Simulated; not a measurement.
System: Si₇Ge, space group P-43m (No. 215).

Structure:
```yaml
crystal:
  lattice:
    - [5.46800, 0.00000, 0.00000]
    - [0.00000, 5.46800, 0.00000]
    - [0.00000, 0.00000, 5.46800]
  atoms:
    - { symbol: Si, position: [0.25240, 0.25240, 0.25240] }
    - { symbol: Si, position: [0.00000, 0.50000, 0.50000] }
    - { symbol: Si, position: [0.50000, 0.50000, 0.00000] }
    - { symbol: Si, position: [0.50000, 0.00000, 0.50000] }
    - { symbol: Si, position: [0.74760, 0.25240, 0.74760] }
    - { symbol: Si, position: [0.74760, 0.74760, 0.25240] }
    - { symbol: Si, position: [0.25240, 0.74760, 0.74760] }
    - { symbol: Ge, position: [0.00000, 0.00000, 0.00000] }
```

One of the inputs:
```
crystal:
  lattice:
    - [5.379568003, 0.0, 0.0]
    - [0.0, 5.379568003, 0.0]
    - [0.0, 0.0, 5.379568003]
  atoms:
    - { symbol: Si, position: [0.2524296008, 0.2524296008, 0.2524296008] }
    - { symbol: Si, position: [0.0, 0.5, 0.5] }
    - { symbol: Si, position: [0.5, 0.5, 0.0] }
    - { symbol: Si, position: [0.5, 0.0, 0.5] }
    - { symbol: Si, position: [0.7475703992, 0.2524296008, 0.7475703992] }
    - { symbol: Si, position: [0.7475703992, 0.7475703992, 0.2524296008] }
    - { symbol: Si, position: [0.2524296008, 0.7475703992, 0.7475703992] }
    - { symbol: Ge, position: [0.0, 0.0, 0.0] }
basis:
  ecutwfc: 500
kpoints:
  mp_grid: { grid: [8, 8, 8] }
hamiltonian:
  xc: r2scan
scf:
  occupations: { method: gaussian, width: 0.02 }
output:
  forces: true
  stress: true
  eigenvalues: true
relax:
  adjacent_minimum: "off"
  f_tol: 0.008
  max_steps: 50
  cell: { stress_tol: 0.08, p_target: 5.0 }
```

Launched with:
```bash
dft run input.yaml --threads 2 --pin off --max-ram 5120MiB --backend cpu --events-out ev --progress --plain --runs-dir out
```

How it was computed, with an electronic-structure code: volume, enthalpy and cell of a crystal along a series of hydrostatic pressures at zero temperature, keeping its symmetry; changes are against the given cell; the k mesh follows the cell and the gap; plane waves with PAW datasets, Γ-centred k mesh. Level: r2SCAN, no spin polarisation.

- wave cutoff: 500 eV
- occupations: Gaussian
- k mesh at zero pressure: 8×8×8
- smearing width at zero pressure: 0.02 eV

What does the calculation give for the volume change against applied pressure? The applied pressure takes the values −2, 0, 2, 5, 10, 20 GPa.

The volume change falls from 2.23 % at applied pressure −2 GPa to −14.28 % at 20 GPa.

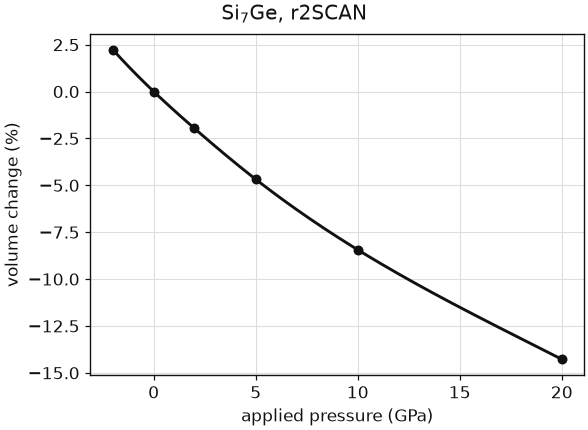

Caveats: a crossing between the sampled k points may be missed.

Cost: 6 timed runs behind this (inputs of 8 atoms) took 22 to 46 s of wall time each (median 26 s), on 2 threads of Arm Neoverse V2 or Intel Xeon 6975P-C (Granite Rapids). Among them: r2SCAN cell relaxation, 46 s. The hosts were shared, so the times are rough. The program was a development build.
